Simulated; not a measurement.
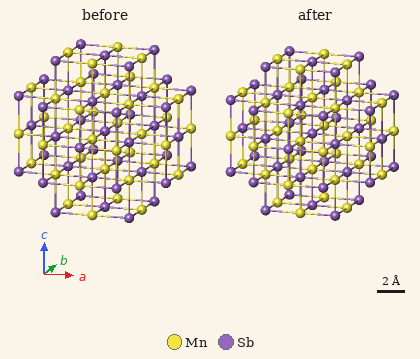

The structure of solid MnSb (set up in Fm-3m) (coarse preliminary run) before (left) and after (right) a relaxation, at one scale.

The picture is a ball-and-stick view of the conventional cell (4 times the calculation's cell), seen slightly off an axis. Lengths and directions refer to the drawn axes.

Case: input drawn at random.

Computed with DFT LDA, scalar-relativistic, plane waves, PAW.

Input
```yaml
crystal:
  lattice:
    - [0.0, 2.9535543532, 2.9535543532]
    - [2.9535543532, 0.0, 2.9535543532]
    - [2.9535543532, 2.9535543532, 0.0]
  atoms:
    - { symbol: Mn, position: [0.0, 0.0, 0.0], spin: 4.18 }
    - { symbol: Sb, position: [0.5, 0.5, 0.5], spin: -0.12 }
basis:
  ecutwfc: 640
kpoints:
  mp_grid: { grid: [1, 1, 1] }
hamiltonian:
  xc: lda
scf:
  occupations: { method: tetrahedron_uncorrected }
  lower_state_search: "off"
  n_extra_bands: 5
output:
  forces: true
  stress: true
  eigenvalues: true
  populations: true
magnetization:
  spin_polarized: true
relax:
  adjacent_minimum: "off"
  f_tol: 0.1
  max_steps: 30
  cell: { p_target: 20 }
```

Launched with:
```bash
dft run input.yaml --threads 1 --pin off --max-ram 1331MiB --backend cpu --events-out ev --progress --plain --runs-dir out
```

What changed between the two?

After 3 accepted moves (4 points after the start) the energy has risen by 0.587 eV per cell of the calculation. With the target pressure of 20 GPa, the enthalpy E + pV changes by −0.391 eV per cell of the calculation. All forces vanish by symmetry, so only the cell relaxes. Pressure: 6.11 GPa at the start and 19.98 GPa at the end. At 1 point the geometry stayed and the basis and grid were re-selected for the new cell (energy shift of 0.4 meV per cell of the calculation at most each time). No atom moves by more than 0.005 Å relative to the cell. The drawn cell changes as follows: a = b = c 5.907 → 5.591 Å (−5.4 %); the volume changes by −15.2 %. Near-neighbour distances that change, for instance: Mn1–Sb2 2.954 → 2.795 Å. The space group stays Fm-3m (No. 225). The program noted that the starting moments weren't kept. The run took of the order of 10 core-seconds on a shared host.

Limits of the set-up: the k-point mesh may be coarse for a cell with partly filled bands.
